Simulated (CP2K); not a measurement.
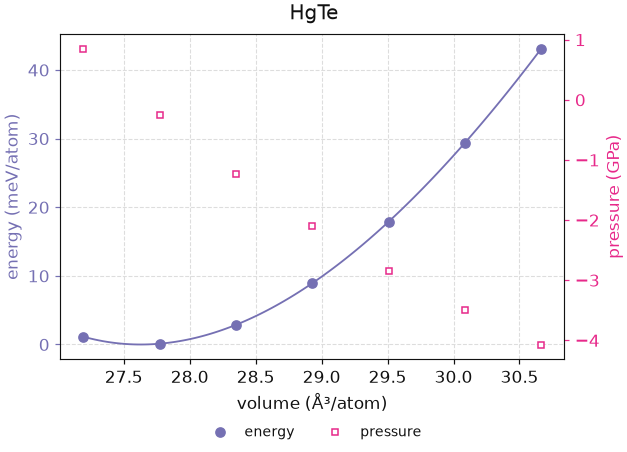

Plotted: energy and pressure against volume for HgTe, space group I-4m2 (No. 119).

Cell as given: a = 4.581 Å, b = 4.581 Å, c = 4.581 Å, α = 96.66°, β = 96.66°, γ = 140.19°; 2 atoms.

Method: DFT in Gaussian orbitals with a plane-wave density, no spin polarisation; energies at scaled volumes of the given cell, shape and fractions fixed, counted from the fit's minimum, third-order Birch-Murnaghan fit (CP2K 2026.2). Level: PBEsol.

k mesh 10×10×10; occupations Fermi–Dirac; smearing width 0.05 eV; potentials GTH PBE with UZH TZVP basis; density cutoff 6123 eV; program settings ngrids 5, basis sets Hg TZVP-MOLOPT-PBE-GTH-q12, basis sets Te TZVP-MOLOPT-PBE-GTH-q6, cutoff ry 450 Ry, rel cutoff ry 60 Ry.

Tabulate the plotted points.

```tsv
volume (Å³/atom)	energy (meV/atom)	pressure (GPa)
27.19	1.14	0.85
27.77	0.12	-0.26
28.35	2.87	-1.24
28.93	8.93	-2.10
29.51	17.89	-2.85
30.09	29.38	-3.50
30.66	43.08	-4.07
```

Caveats: spin-orbit coupling left out, heavy elements; the atomic fractions, and in a volume scan the shape, are frozen while scaling, which makes layered, chain and framework solids too stiff.

The PBEsol equation of state behind this (2 atoms in its input) took 5.5 min (wall time) on one thread of Arm Neoverse V2. The host was shared with other jobs.
